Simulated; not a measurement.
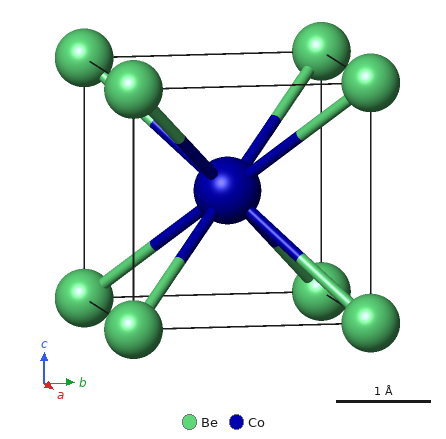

An orthographic ball-and-stick view of the structure, slightly off an axis. The wireframe shows the simulation cell.

```
CELL_PARAMETERS angstrom
2.58819 0.00000 0.00000
0.00000 2.58819 0.00000
0.00000 0.00000 2.58819
ATOMIC_POSITIONS crystal
Be 0.00000 0.00000 0.00000
Co 0.50000 0.50000 0.50000
```

Run with DFT, PAW plane waves, PBE and these settings: a basis cut at 420 eV, a 13×13×13 k-point grid, Fermi-Dirac smearing of 0.1 eV, no spin polarisation (a spin-restricted run, not always the ground state).

### How are the electrons shared out in a Bader analysis?

Be +1.44 e; Co -1.44 e.

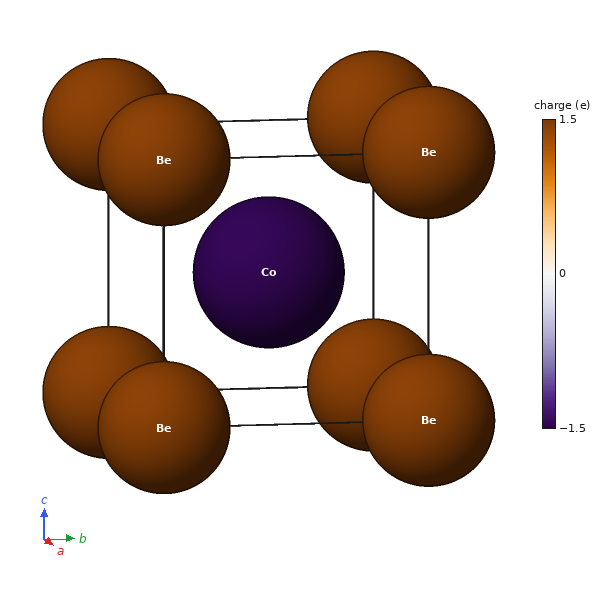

The atoms coloured by those charges.

The model is a structure as deposited in the Crystallography Open Database, scaled to 98.0 % of the listed volume; its atoms and cell weren't optimised. It was the input of a calculation with the program.

The run behind this (2 atoms in its input) took 11 s on one thread (processor not recorded). The program was a development build.
